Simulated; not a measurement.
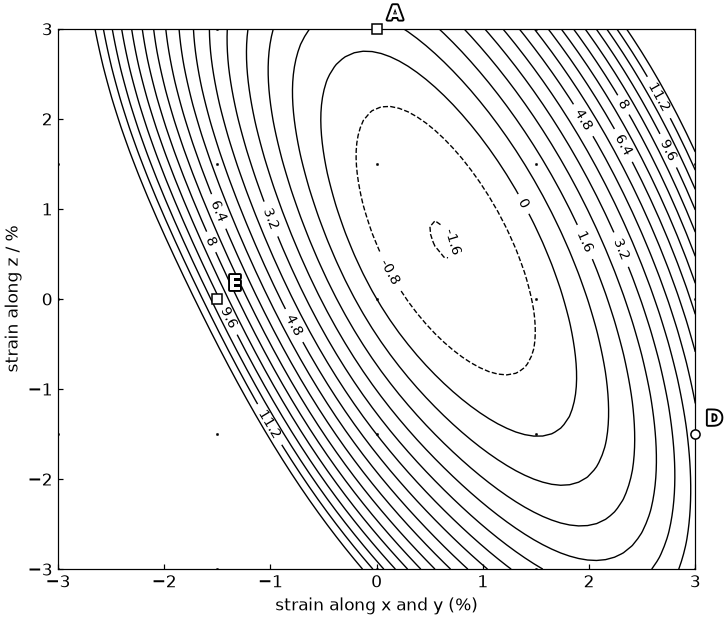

ZnS (F-43m, No. 216; 2 atoms in the cell). The cell is strained homogeneously, by one strain along x and y and another along z, with fractional coordinates fixed (x, y and z along the cube axes). First axis: strain along x and y. Second axis: strain along z. Grid: 5 × 5 points. Points are written as (first, second). Energies are in meV/atom, from the unstrained cell. The reference cell is the one listed in the database, not relaxed at this level. These are results of an electronic-structure code, DFT PBE, scalar-relativistic, plane waves, PAW, not measurements. Settings: cutoff 420 eV, k-mesh 10×10×10, gaussian smearing 0.05 eV, no spin polarisation.

Drawn: contour lines labelled in meV/atom (none above 12), dots at the grid points, lettered points. Between grid points the surface is interpolated.

### Rank the lettered points by energy, lowest first.

A (0.47 meV/atom), D (4.5 meV/atom), E (9.8 meV/atom).
